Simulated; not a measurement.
Consider Sr3MoO6.

The calculation's input:

```
crystal:
  lattice:
    - [0.0, 4.295288, 4.295288]
    - [4.295288, 0.0, 4.295288]
    - [4.295288, 4.295288, 0.0]
  atoms:
    - { symbol: Sr, position: [0.25, 0.25, 0.25] }
    - { symbol: Sr, position: [0.75, 0.75, 0.75] }
    - { symbol: Sr, position: [0.5, 0.5, 0.5] }
    - { symbol: Mo, position: [0.0, 0.0, 0.0] }
    - { symbol: O, position: [0.774397, 0.225603, 0.225603] }
    - { symbol: O, position: [0.225603, 0.774397, 0.774397] }
    - { symbol: O, position: [0.225603, 0.774397, 0.225603] }
    - { symbol: O, position: [0.7877465123, 0.2229116787, 0.7591477315] }
    - { symbol: O, position: [0.225603, 0.225603, 0.774397] }
    - { symbol: O, position: [0.774397, 0.774397, 0.225603] }
basis:
  ecutwfc: 420
kpoints:
  mp_grid: { grid: [6, 6, 6] }
hamiltonian:
  xc: pbe
scf:
  occupations: { method: gaussian, width: 0.02 }
output:
  forces: true
  stress: true
  eigenvalues: true
  write_density: true
  write_potential: true
  elf: true
  volumetric_format: npy
```

Command:

```sh
dft run input.yaml --threads 2 --pin off --max-ram 3584MiB --backend cpu --events-out ev --progress --plain --runs-dir out
```

Below, planes, directions and counts refer to the conventional cell (a = 6.07 Å, b = 6.07 Å, c = 6.07 Å, α = 60.00°, β = 60.00°, γ = 60.00°).

Space group P1; a structure from a database of computed crystals, not necessarily the ambient phase; changed on purpose from its base cell (one atom moved); not relaxed (largest force 0.6 eV/Å); computed pressure about −2 GPa in this cell; computed without spin polarisation.

Computed with DFT PBE, scalar-relativistic, plane waves, PAW.

### What can the converged valence pseudo-density and electron localisation function tell about the bonding?

Mo–O (1.94 Å): the density is about 1 e/Å³ at the midpoint; the ELF peaks at about 0.80 in the valence shell of O, 0.6 Å from its nucleus, and drops to about 0.25 between the two atoms (no localised pair shows between them).
Sr–O (2.36 Å): ρ is about 0.36 e/Å³ halfway; the ELF is about 0.10 at the midpoint (a closed-shell, largely ionic contact).

### Does the calculation give a band gap?

It is gapped, with a Kohn–Sham gap of 2.0 eV at the computed k-points, an upper bound to the gap of this method.

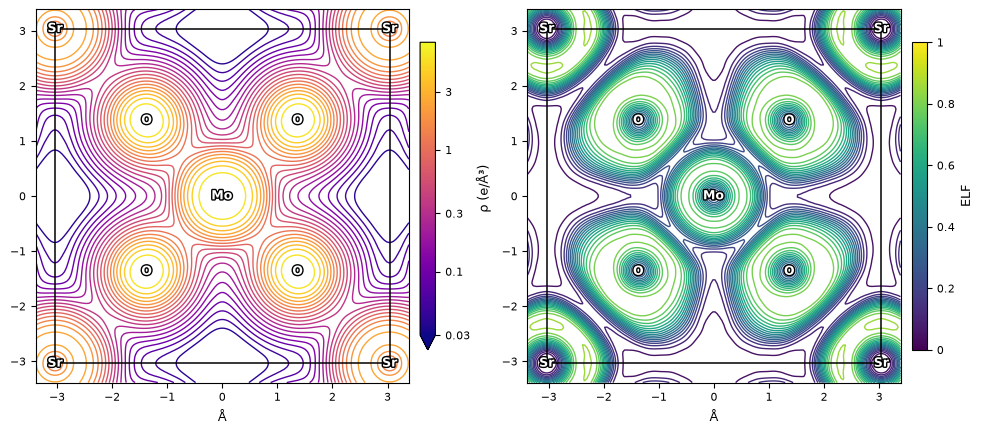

Computed valence pseudo-density and electron localisation function on the (011) plane of the conventional cell, in this order. 

Core electrons are frozen (PAW), and the valence fields are smoothed inside the atomic spheres.

Run time: the PBE single point behind this (10 atoms in its input) took 90 s of wall time on 2 threads of Arm Neoverse N1, with a peak memory of 0.83 GiB. The host was shared, and the program was a development build.
